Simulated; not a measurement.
# Run report: Hf2S, elastic-constant calculation (part 1 of 2)

The run: elastic-constant calculation of Hf2S (P6₃/mmc, 6 atoms in the cell). Method and program: DFT PBEsol, scalar-relativistic, plane waves, PAW, no spin polarisation.

The structure derives from a Materials Project entry. It belongs to a series of runs on one base structure; here: elastic constants, atoms clamped. Figures and captions count atoms from 1; the log counts them from 0 in places.

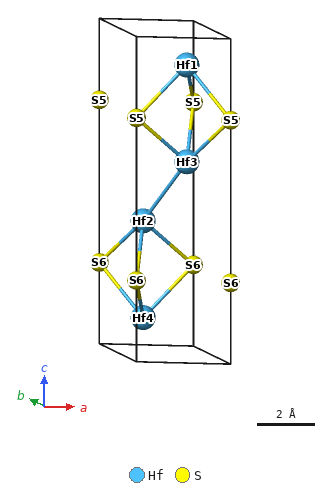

The structure as given in the input (ball-and-stick view of the cell of the calculation, seen slightly off an axis; atoms are numbered from 1 in the order of the input). An atom can appear more than once, as a periodic image. Near neighbours in the periodic cell (some may lie outside the picture): Hf has 3 Hf at 3.06 Å and 3 S at 2.60 Å; S has 6 Hf at 2.60 Å.

**Summary**

```csv
quantity,value
outcome,converged
space group (tolerance 0.01 Å),P6₃/mmc (194)
electrons treated,116
free energy,−64168.6312 eV
Fermi energy,18.682 eV
gap on the k-point mesh,none (metallic)
pressure,0.00 GPa
bulk modulus (Hill),141.9 GPa
shear modulus (Hill),90.7 GPa
largest force (length of the vector),under 0.001 eV/Å
elastic stability,stable
hardware,"2 threads of Intel Xeon (Granite Rapids), 192 GiB of memory available, shared host"
wall time,1.8 min (CPU time 3.5 min)
peak memory,1.3 GiB
```

**Notes**

Results are sensitive to the k-point mesh. Spin–orbit coupling is left out, which matters for Hf.

**Input**
```yaml
crystal:
  lattice:
    - [3.3401672231, 0.0, 0.0]
    - [-1.6700836116, 2.8926696681, 0.0]
    - [0.0, 0.0, 11.709147181]
  atoms:
    - { symbol: Hf, position: [0.6666666667, 0.3333333333, 0.8987137188] }
    - { symbol: Hf, position: [0.3333333333, 0.6666666667, 0.3987137188] }
    - { symbol: Hf, position: [0.6666666667, 0.3333333333, 0.6012862812] }
    - { symbol: Hf, position: [0.3333333333, 0.6666666667, 0.1012862812] }
    - { symbol: S, position: [0.0, 0.0, 0.75] }
    - { symbol: S, position: [0.0, 0.0, 0.25] }
basis:
  ecutwfc: 420
kpoints:
  mp_grid: { grid: [12, 12, 4] }
hamiltonian:
  xc: pbesol
scf:
  occupations: { method: fermi_dirac, width: 0.15 }
output:
  forces: true
  stress: true
  eigenvalues: true
elastic:
  mode: clamped_ion
  amplitude: 0.005
  stencil: two_point
```

Command:
```bash
dft run input.yaml --threads 2 --pin off --max-ram 6144MiB --backend cpu --events-out ev --progress --plain --runs-dir out
```

**Log**
```
band count auto-derived: 74 (N_el = 116.0; filled up to band 58; 70 by the electrons, moments and atoms)
Engine: dft, x86_64-unknown-linux-gnu
Pseudopotentials: kind: paw
Pseudopotential: Hf, paw, valence charge 26, recommended cutoff 420 eV (normal), Hf.paw
Pseudopotential: S, paw, valence charge 6, recommended cutoff 420 eV (normal), S.paw
Functional definition: PBEsol
  exchange = pbesol_x
  correlation = pbesol_c
Crystal: 6 atoms, lattice volume = 113.134 Å³
Basis set: ecut = 420 eV, 2259 PW (Γ), exchange–correlation on 48×48×160 points (8 copies of the dense FFT grid, shifted against one another)
Bands: 74, of which v1, the nominal top of the filled ones, is band 58 counted from 1 (57 counted from 0)
Symmetry: 24 space group operations
Space group: P63/mmc (ITA 194), of the structure as read, at distance tolerance 4.8e-5 Å
k-points: 57 of 576
Non-local potential: Hf, projectors of the file, l = 0: 3, l = 1: 2, l = 2: 2, l = 3: 3
Non-local potential: S, projectors of the file, l = 0: 2, l = 1: 2, l = 2: 2
PAW form: soft (Blöchl's): semilocal exchange-correlation on the pseudo side does not see the compensation charge
PAW frozen core: Hf, regenerated for the run's functional, and the local potential with it (the file was generated under x = pbe(κ = 0.804, μ = 0.2195149727645171), c = pbe(β = 0.06672455060314922))
PAW frozen core: S, regenerated for the run's functional, and the local potential with it (the file was generated under x = pbe(κ = 0.804, μ = 0.2195149727645171), c = pbe(β = 0.06672455060314922))
PAW one-centre angular grid: Hf, 590 points (default); XC on 64 Gauss nodes
PAW one-centre angular grid: S, 110 points (default); XC on 64 Gauss nodes
Initial density: superposition of atomic densities (neutral atoms: chi_scale 0, normalization atom), corrected by the library's trained network
Initial wavefunctions: pseudopotential atomic-orbital guess
Functional: x = pbesol(κ = 0.804, μ = 0.12345679012345678), c = pbesol(β = 0.046)
SCF iter   1: F=—  HF=-64168.636789 eV  |F-HF|=—  |Δ(HF+E_count)|=         —  Δρ=4.80e-3  dr2=3.98e-2  ethr=1.77e-3  ⟨swp⟩=5.0  Hψ=14029  notcnv=0  defer=7
preconditioner: auto → Kerker (q_TF=auto, 2.740 Å⁻¹)  [metal: Δε(μ)=0.009 eV  Ē_g=17.761 eV  σ=0.150 eV  W_gap=0.02  n_scr=52 (ndim 8)  ℏωp=36.3 eV  f_vac=0.000  D(μ)=2.59/eV (n_scr^D=6)]
SCF iter   2: F=—  HF=-64168.634463 eV  |F-HF|=—  |Δ(HF+E_count)|=   2.33e-3  Δρ=3.03e-3  dr2=1.80e-2  ethr=3.43e-5  ⟨swp⟩=1.7  Hψ=4990  notcnv=0  defer=7
SCF iter   3: F=—  HF=-64168.631603 eV  |F-HF|=—  |Δ(HF+E_count)|=   2.86e-3  Δρ=6.44e-4  dr2=1.01e-3  ethr=1.55e-5  ⟨swp⟩=2.0  Hψ=6192  notcnv=0  defer=7
SCF iter   4: F=—  HF=-64168.631278 eV  |F-HF|=—  |Δ(HF+E_count)|=   3.25e-4  Δρ=4.32e-4  dr2=3.78e-4  ethr=8.72e-7  ⟨swp⟩=2.0  Hψ=6512  notcnv=0  defer=7
SCF iter   5: F=—  HF=-64168.631184 eV  |F-HF|=—  |Δ(HF+E_count)|=   9.37e-5  Δρ=1.71e-4  dr2=3.70e-5  ethr=3.26e-7  ⟨swp⟩=2.0  Hψ=6531  notcnv=0  defer=7
SCF iter   6: F=—  HF=-64168.631225 eV  |F-HF|=—  |Δ(HF+E_count)|=   4.06e-5  Δρ=5.44e-5  dr2=5.92e-6  ethr=3.19e-8  ⟨swp⟩=2.5  Hψ=5494  notcnv=0  defer=7
SCF iter   7: F=—  HF=-64168.631221 eV  |F-HF|=—  |Δ(HF+E_count)|=   4.11e-6  Δρ=1.12e-5  dr2=2.81e-7  ethr=5.10e-9  ⟨swp⟩=2.0  Hψ=6168  notcnv=0  defer=7
SCF iter   8: F=—  HF=-64168.631221 eV  |F-HF|=—  |Δ(HF+E_count)|=   3.41e-8  Δρ=2.74e-6  dr2=1.73e-8  ethr=2.43e-10  ⟨swp⟩=2.1  Hψ=5158  notcnv=0  defer=7
SCF iter   9: F=—  HF=-64168.631221 eV  |F-HF|=—  |Δ(HF+E_count)|=   1.54e-9  Δρ=1.04e-6  dr2=2.33e-9  ethr=1.49e-11  ⟨swp⟩=2.2  Hψ=6168  notcnv=0  defer=7
SCF iter  10: F=—  HF=-64168.631221 eV  |F-HF|=—  |Δ(HF+E_count)|=  6.33e-10  Δρ=2.25e-7  dr2=8.63e-11  ethr=2.01e-12  ⟨swp⟩=2.5  Hψ=7348  notcnv=0  defer=7
SCF iter  11: F=—  HF=-64168.631221 eV  |F-HF|=—  |Δ(HF+E_count)|=  7.28e-12  Δρ=6.87e-8  dr2=5.01e-12  ethr=7.44e-14 (applied; sched 1.00e-12)  ⟨swp⟩=2.1  Hψ=7503  notcnv=0  defer=37
SCF iter  12: F=—  HF=-64168.631221 eV  |F-HF|=—  |Δ(HF+E_count)|=    0.00e0  Δρ=2.06e-8  dr2=7.31e-13  ethr=4.32e-15 (applied; sched 1.00e-12)  ⟨swp⟩=2.0  Hψ=7482  notcnv=0  defer=66
SCF iter  13: F=-64168.631221 eV  HF=-64168.631221 eV  |F-HF|=0.00e0  |Δ(HF+E_count)|=  1.46e-11  Δρ=6.01e-9  dr2=4.71e-14  ethr=1.00e-12  ⟨swp⟩=5.7  Hψ=17545  notcnv=0
the search or the solves at the SCF's close seem to have found levels that the self-consistency loop had missed (the run counts 1). By its estimate they hold under 1e-12 electrons; where the run keeps them, the occupations were computed again with them
SCF 1 converged in 13 iterations: F = -64168.631221 eV  dr2 = 4.71e-14
  greatest PAW one-centre occupation: 0.998 electrons in one spin orbital (limit 2), on the Hf atom at site 3 (counted from 0), in its partial waves of l = 3
Crystal: 6 atoms, lattice volume = 112.568 Å³
Basis set: ecut = 420 eV, 2235 PW (Γ), exchange–correlation on 48×48×160 points (8 copies of the dense FFT grid, shifted against one another)
Symmetry: 8 space group operations
k-points: 129 of 576
Initial density: handed on by an earlier stage of this run
Initial wavefunctions: those handed on with the density
iter 1 solved again at ethr=6.69e-7 eV; its pass at ethr=3.10e-3 eV (dr2=7.76e-4 eV) is discarded
SCF iter   1: F=—  HF=-64168.629306 eV  |F-HF|=—  |Δ(HF+E_count)|=         —  Δρ=5.23e-4  dr2=7.51e-4  ethr=6.69e-7  ⟨swp⟩=2.0  Hψ=37997  notcnv=0  defer=124
preconditioner: auto → Kerker (q_TF=auto, 2.742 Å⁻¹)  [metal: Δε(μ)=0.015 eV  Ē_g=17.775 eV  σ=0.150 eV  W_gap=0.03  n_scr=52 (ndim 8)  ℏωp=36.4 eV  f_vac=0.000  D(μ)=2.64/eV (n_scr^D=6)]
SCF iter   2: F=—  HF=-64168.629198 eV  |F-HF|=—  |Δ(HF+E_count)|=   1.08e-4  Δρ=3.20e-4  dr2=3.37e-4  ethr=6.47e-7  ⟨swp⟩=1.1  Hψ=9396  notcnv=0  defer=124
SCF iter   3: F=—  HF=-64168.629104 eV  |F-HF|=—  |Δ(HF+E_count)|=   9.42e-5  Δρ=7.36e-5  dr2=2.03e-5  ethr=2.91e-7  ⟨swp⟩=2.0  Hψ=11043  notcnv=0  defer=124
SCF iter   4: F=—  HF=-64168.629141 eV  |F-HF|=—  |Δ(HF+E_count)|=   3.70e-5  Δρ=4.44e-5  dr2=4.20e-6  ethr=1.75e-8  ⟨swp⟩=2.0  Hψ=14657  notcnv=0  defer=124
SCF iter   5: F=—  HF=-64168.629134 eV  |F-HF|=—  |Δ(HF+E_count)|=   6.80e-6  Δρ=2.47e-5  dr2=7.89e-7  ethr=3.62e-9  ⟨swp⟩=2.0  Hψ=16904  notcnv=0  defer=124
SCF iter   6: F=—  HF=-64168.629134 eV  |F-HF|=—  |Δ(HF+E_count)|=   1.20e-7  Δρ=7.31e-6  dr2=1.06e-7  ethr=6.80e-10  ⟨swp⟩=2.0  Hψ=15895  notcnv=0  defer=124
SCF iter   7: F=—  HF=-64168.629134 eV  |F-HF|=—  |Δ(HF+E_count)|=   2.60e-8  Δρ=1.99e-6  dr2=6.08e-9  ethr=9.17e-11  ⟨swp⟩=2.0  Hψ=16893  notcnv=0  defer=124
SCF iter   8: F=—  HF=-64168.629134 eV  |F-HF|=—  |Δ(HF+E_count)|=   2.00e-9  Δρ=4.29e-7  dr2=2.89e-10  ethr=5.24e-12  ⟨swp⟩=2.0  Hψ=16895  notcnv=0  defer=124
SCF iter   9: F=—  HF=-64168.629134 eV  |F-HF|=—  |Δ(HF+E_count)|=  6.55e-11  Δρ=1.30e-7  dr2=1.67e-11  ethr=2.49e-13 (applied; sched 1.00e-12)  ⟨swp⟩=2.0  Hψ=16897  notcnv=0  defer=171
SCF iter  10: F=—  HF=-64168.629134 eV  |F-HF|=—  |Δ(HF+E_count)|=  4.37e-11  Δρ=3.10e-8  dr2=1.45e-12  ethr=1.44e-14 (applied; sched 1.00e-12)  ⟨swp⟩=2.0  Hψ=16879  notcnv=0  defer=172
SCF iter  11: F=-64168.629134 eV  HF=-64168.629134 eV  |F-HF|=1.46e-11  |Δ(HF+E_count)|=  7.28e-12  Δρ=8.71e-9  dr2=9.53e-14  ethr=1.00e-12  ⟨swp⟩=3.6  Hψ=37854  notcnv=0
SCF 2 converged in 11 iterations: F = -64168.629134 eV  dr2 = 9.53e-14
  greatest PAW one-centre occupation: 0.998 electrons in one spin orbital (limit 2), on the Hf atom at site 2 (counted from 0), in its partial waves of l = 3
Crystal: 6 atoms, lattice volume = 113.699 Å³
Basis set: ecut = 420 eV, 2267 PW (Γ), exchange–correlation on 48×48×160 points (8 copies of the dense FFT grid, shifted against one another)
iter 1 solved again at ethr=1.63e-10 eV; its pass at ethr=3.10e-3 eV (dr2=1.89e-7 eV) is discarded
SCF iter   1: F=—  HF=-64168.629146 eV  |F-HF|=—  |Δ(HF+E_count)|=         —  Δρ=1.19e-5  dr2=1.87e-7  ethr=1.63e-10  ⟨swp⟩=3.1  Hψ=40246  notcnv=0  defer=93
preconditioner: auto → Kerker (q_TF=auto, 2.737 Å⁻¹)  [metal: Δε(μ)=0.003 eV  Ē_g=17.757 eV  σ=0.150 eV  W_gap=0.01  n_scr=52 (ndim 8)  ℏωp=36.2 eV  f_vac=0.000  D(μ)=2.62/eV (n_scr^D=6)]
SCF iter   2: F=—  HF=-64168.629184 eV  |F-HF|=—  |Δ(HF+E_count)|=   3.74e-5  Δρ=7.44e-6  dr2=8.67e-8  ethr=1.61e-10  ⟨swp⟩=1.9  Hψ=9624  notcnv=0  defer=93
SCF iter   3: F=—  HF=-64168.629184 eV  |F-HF|=—  |Δ(HF+E_count)|=   2.07e-8  Δρ=1.82e-6  dr2=6.56e-9  ethr=7.48e-11  ⟨swp⟩=2.0  Hψ=14821  notcnv=0  defer=93
SCF iter   4: F=—  HF=-64168.629184 eV  |F-HF|=—  |Δ(HF+E_count)|=   5.96e-9  Δρ=1.16e-6  dr2=2.42e-9  ethr=5.66e-12  ⟨swp⟩=2.0  Hψ=16888  notcnv=0  defer=93
SCF iter   5: F=—  HF=-64168.629184 eV  |F-HF|=—  |Δ(HF+E_count)|=  4.07e-10  Δρ=3.91e-7  dr2=3.63e-10  ethr=2.08e-12  ⟨swp⟩=2.3  Hψ=13012  notcnv=0  defer=93
SCF iter   6: F=—  HF=-64168.629184 eV  |F-HF|=—  |Δ(HF+E_count)|=  5.82e-11  Δρ=1.21e-7  dr2=4.62e-11  ethr=3.13e-13 (applied; sched 1.00e-12)  ⟨swp⟩=2.0  Hψ=14683  notcnv=0  defer=157
SCF iter   7: F=—  HF=-64168.629184 eV  |F-HF|=—  |Δ(HF+E_count)|=    0.00e0  Δρ=3.60e-8  dr2=2.72e-12  ethr=3.98e-14 (applied; sched 1.00e-12)  ⟨swp⟩=2.0  Hψ=14711  notcnv=0  defer=157
SCF iter   8: F=—  HF=-64168.629184 eV  |F-HF|=—  |Δ(HF+E_count)|=  1.46e-11  Δρ=1.03e-8  dr2=2.21e-13  ethr=2.35e-15 (applied; sched 1.00e-12)  ⟨swp⟩=2.0  Hψ=16918  notcnv=0  defer=157
SCF iter   9: F=-64168.629184 eV  HF=-64168.629184 eV  |F-HF|=2.18e-11  |Δ(HF+E_count)|=  3.64e-11  Δρ=2.68e-9  dr2=6.70e-15  ethr=1.00e-12  ⟨swp⟩=4.4  Hψ=31924  notcnv=0
SCF 3 converged in 9 iterations: F = -64168.629184 eV  dr2 = 6.70e-15
iter 1 solved again at ethr=1.09e-6 eV; its pass at ethr=3.10e-3 eV (dr2=1.27e-3 eV) is discarded
SCF iter   1: F=—  HF=-64168.628912 eV  |F-HF|=—  |Δ(HF+E_count)|=         —  Δρ=5.73e-4  dr2=1.20e-3  ethr=1.09e-6  ⟨swp⟩=2.2  Hψ=16772  notcnv=0  defer=52
preconditioner: auto → Kerker (q_TF=auto, 2.742 Å⁻¹)  [metal: Δε(μ)=0.049 eV  Ē_g=17.778 eV  σ=0.150 eV  W_gap=0.08  n_scr=52 (ndim 8)  ℏωp=36.4 eV  f_vac=0.000  D(μ)=2.56/eV (n_scr^D=6)]
SCF iter   2: F=—  HF=-64168.628767 eV  |F-HF|=—  |Δ(HF+E_count)|=   1.45e-4  Δρ=3.41e-4  dr2=5.06e-4  ethr=1.04e-6  ⟨swp⟩=1.0  Hψ=4148  notcnv=0  defer=52
SCF iter   3: F=—  HF=-64168.628648 eV  |F-HF|=—  |Δ(HF+E_count)|=   1.19e-4  Δρ=7.92e-5  dr2=2.91e-5  ethr=4.36e-7  ⟨swp⟩=2.0  Hψ=4681  notcnv=0  defer=52
SCF iter   4: F=—  HF=-64168.628668 eV  |F-HF|=—  |Δ(HF+E_count)|=   2.05e-5  Δρ=3.30e-5  dr2=1.61e-6  ethr=2.50e-8  ⟨swp⟩=2.0  Hψ=4828  notcnv=0  defer=52
SCF iter   5: F=—  HF=-64168.628670 eV  |F-HF|=—  |Δ(HF+E_count)|=   1.56e-6  Δρ=2.23e-5  dr2=4.78e-7  ethr=1.39e-9  ⟨swp⟩=2.1  Hψ=7468  notcnv=0  defer=52
SCF iter   6: F=—  HF=-64168.628668 eV  |F-HF|=—  |Δ(HF+E_count)|=   1.29e-6  Δρ=6.62e-6  dr2=7.91e-8  ethr=4.12e-10  ⟨swp⟩=2.4  Hψ=7620  notcnv=0  defer=52
SCF iter   7: F=—  HF=-64168.628668 eV  |F-HF|=—  |Δ(HF+E_count)|=   1.20e-8  Δρ=2.30e-6  dr2=8.10e-9  ethr=6.82e-11  ⟨swp⟩=2.0  Hψ=6441  notcnv=0  defer=52
SCF iter   8: F=—  HF=-64168.628668 eV  |F-HF|=—  |Δ(HF+E_count)|=   8.59e-9  Δρ=4.67e-7  dr2=2.76e-10  ethr=6.98e-12  ⟨swp⟩=2.0  Hψ=7462  notcnv=0  defer=52
SCF iter   9: F=—  HF=-64168.628668 eV  |F-HF|=—  |Δ(HF+E_count)|=  1.02e-10  Δρ=1.61e-7  dr2=2.53e-11  ethr=2.38e-13 (applied; sched 1.00e-12)  ⟨swp⟩=2.0  Hψ=7466  notcnv=0  defer=70
SCF iter  10: F=—  HF=-64168.628668 eV  |F-HF|=—  |Δ(HF+E_count)|=  2.91e-11  Δρ=2.87e-8  dr2=9.86e-13  ethr=2.18e-14 (applied; sched 1.00e-12)  ⟨swp⟩=2.0  Hψ=7455  notcnv=0  defer=71
SCF iter  11: F=-64168.628668 eV  HF=-64168.628668 eV  |F-HF|=3.64e-11  |Δ(HF+E_count)|=  2.91e-11  Δρ=6.47e-9  dr2=6.32e-14  ethr=1.00e-12  ⟨swp⟩=4.8  Hψ=15550  notcnv=0
SCF 4 converged in 11 iterations: F = -64168.628668 eV  dr2 = 6.32e-14
Basis set: ecut = 420 eV, 2271 PW (Γ), exchange–correlation on 48×48×160 points (8 copies of the dense FFT grid, shifted against one another)
iter 1 solved again at ethr=2.57e-10 eV; its pass at ethr=3.10e-3 eV (dr2=2.98e-7 eV) is discarded
```
